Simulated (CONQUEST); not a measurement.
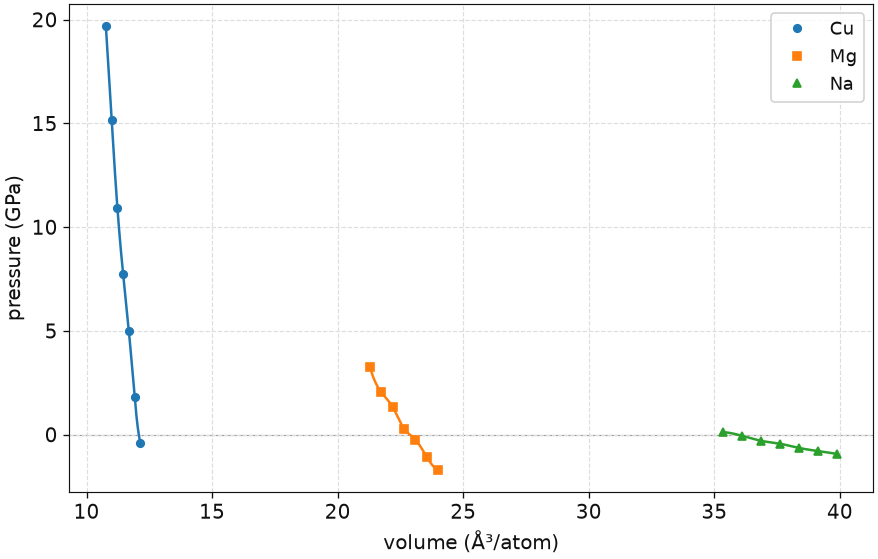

The picture above shows the pressure against volume, with one curve for each element, for Cu, Mg and Na (all in space group I4/mmm (No. 139)).

How it was computed, with CONQUEST 1.3: DFT in numerical atomic orbitals with pseudopotentials, no spin polarisation; energies at scaled volumes of the given cell, shape and fractions fixed, counted from the fit's minimum, third-order Birch-Murnaghan fit. Level: PBE.

- occupations: Fermi–Dirac
- smearing width: 0.05 eV
- potentials: PseudoDojo NC PBE

Settings that differ: Cu: k mesh 7×7×7; Mg: k mesh 8×7×7; Na: k mesh 7×7×5.

> Order the curves by fitted equilibrium volume, smallest first.

Cu 12.067, Mg 22.890, Na 35.876 Å³/atom.

> Order the curves by fitted bulk modulus, smallest first.

Na 10.7, Mg 39.1, Cu 134.3 GPa.

> For Cu: what does the pressure do across the range?

It falls from 19.68 GPa at volume 10.77 Å³/atom to −0.39 GPa at 12.15 Å³/atom, and changes sign near 12.10 Å³/atom.

> For Mg: read off the course of the pressure.

It falls from 3.27 GPa at volume 21.29 Å³/atom to −1.69 GPa at 24.00 Å³/atom, and changes sign near 22.89 Å³/atom.

> For Na: how does the pressure vary with volume?

It falls from 0.12 GPa at volume 35.36 Å³/atom to −0.93 GPa at 39.87 Å³/atom, and changes sign near 35.86 Å³/atom.

Keep in mind: the atomic fractions, and in a volume scan the shape, are frozen while scaling, which makes layered, chain and framework solids too stiff.

Timing: 3 timed runs behind this (PBE equation of state) took 2 to 5 min of wall time each, on one thread of Intel Xeon Platinum 8488C (Sapphire Rapids). The hosts were shared, so the times are rough.
